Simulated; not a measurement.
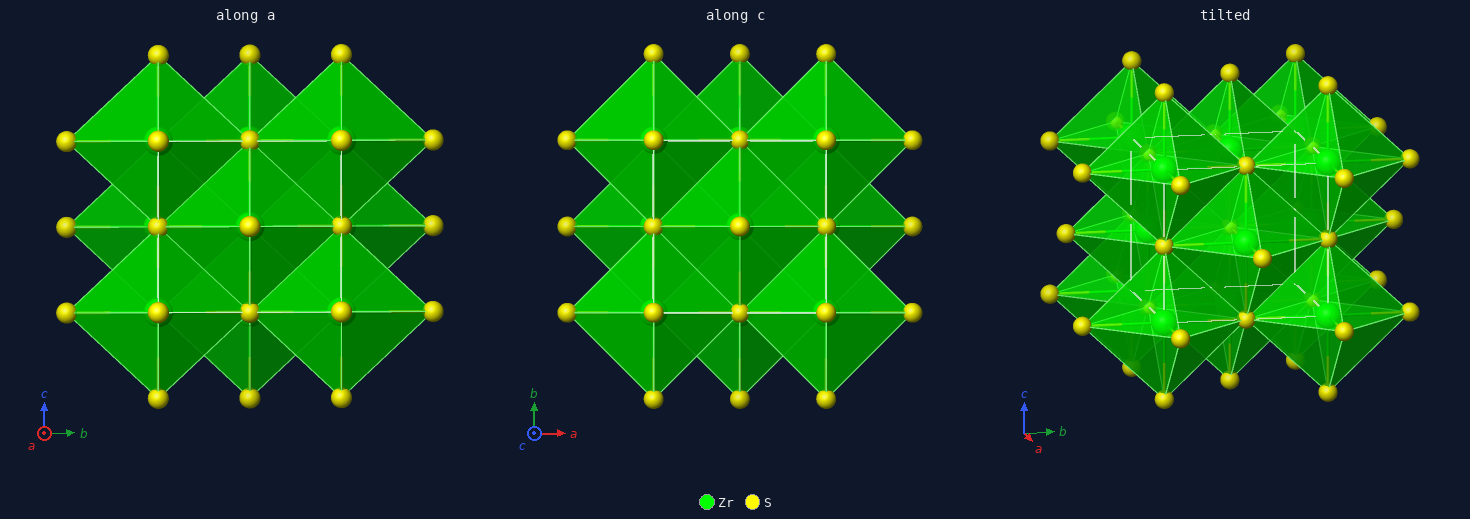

The crystal in a polyhedral representation, seen along the a axis, along the c axis and slightly off an axis. Atoms at the boundary of the drawn cell (a repeat of the simulation cell) (the box) are drawn once for each face, edge or corner they touch. Some neighbours outside the box are added. Cell: a = 5.505 Å, b = 5.505 Å, c = 5.154 Å, α = 89.74°, β = 90.00°, γ = 90.00°.

- It has the composition ZrS.
- Strictly the space group is C2/m (No. 12, within 0.01 Å). It is a distorted form of a face-centred cubic structure, space group Fm-3m (No. 225) within 0.60 Å: rock salt (NaCl type).
- It has 8 atoms to the cell (4 Zr, 4 S).
- The polyhedra are ZrS6 octahedra; they share corners and edges.
- The Zr atoms are each bonded to six S in a distorted octahedral arrangement at about 2.6 to 2.8 Å. S is coordinated by six Zr in a distorted octahedral arrangement at about 2.6 to 2.8 Å. Some metal-metal contacts may not be counted.
- The bonds build a three-dimensional framework.

Provenance: a structure based on an entry of the Crystallography Open Database. The cell was then strained or its atoms displaced on purpose. It went into a calculation with the program.

At this level of theory the run's own cell isn't at rest (stretched, at -8 GPa), so its distances can differ from those at equilibrium, the more so the softer the solid.

Cost: the PBE single point behind this (2 atoms in its input) took 2.1 s (wall time) on 4 threads of Intel Xeon 6975P-C (Granite Rapids), with a peak memory of 0.52 GiB. The command was `dft run input.yaml --threads 4 --pin off --max-ram 10240MiB --backend cpu --events-out ev --progress --plain --runs-dir out`. The host was shared, and the program was a development build.
